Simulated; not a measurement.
Read the following structure.

```cif
data_structure
_symmetry_space_group_name_H-M 'I -4 2 m'
_symmetry_Int_Tables_number 121
_cell_length_a 9.7925
_cell_length_b 9.7925
_cell_length_c 4.8246
_cell_angle_alpha 90.000
_cell_angle_beta 90.000
_cell_angle_gamma 90.000
_cell_volume 462.65
loop_
_atom_site_label
_atom_site_type_symbol
_atom_site_symmetry_multiplicity
_atom_site_Wyckoff_symbol
_atom_site_fract_x
_atom_site_fract_y
_atom_site_fract_z
_atom_site_occupancy
Mo1 Mo 8 i 0.09256 0.09256 0.26622 1
Mo2 Mo 8 i 0.29874 0.29874 0.26637 1
Mo3 Mo 8 g 0.35500 0.00000 0.50000 1
P1 P 8 f 0.29134 0.00000 0.00000 1
```

Question: Summarise the structure in words.

Answer: Chemical formula Mo3P. It belongs to space group I-42m (No. 121) and has a body-centred tetragonal lattice. The cell holds 32 atoms (24 Mo, 8 P), Z = 8. Counting atoms within bonding range gives coordination numbers of Mo 9 to 10 (mean 9.3) and P 8. Some metal-metal contacts may not be counted.

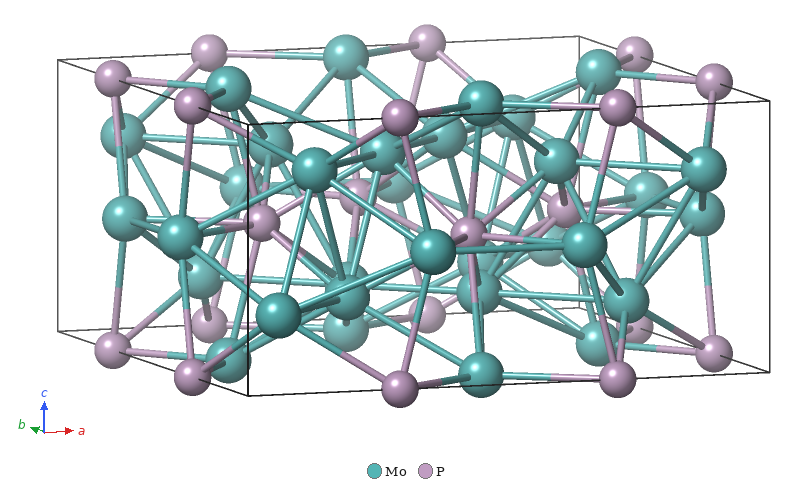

Ball-and-stick representation of a periodic structure, projected slightly off an axis. The conventional unit cell is outlined; an atom on or near a face, edge or corner is repeated at each equivalent position.

The model was built from a measured structure from the Crystallography Open Database. Earlier steps of the study may have refined or changed the cell and positions. It was set up as input for a calculation with the program.

Time and hardware: the run behind this (16 atoms in its input) lasted 4.6 min of wall time on 2 threads of Arm Neoverse V1, with a peak memory of 0.89 GiB. Launch command: `dft run input.yaml --threads 2 --pin off --max-ram 5120MiB --backend cpu --events-out ev --progress --plain --runs-dir out`. The host was shared with other jobs. The program was a development build.
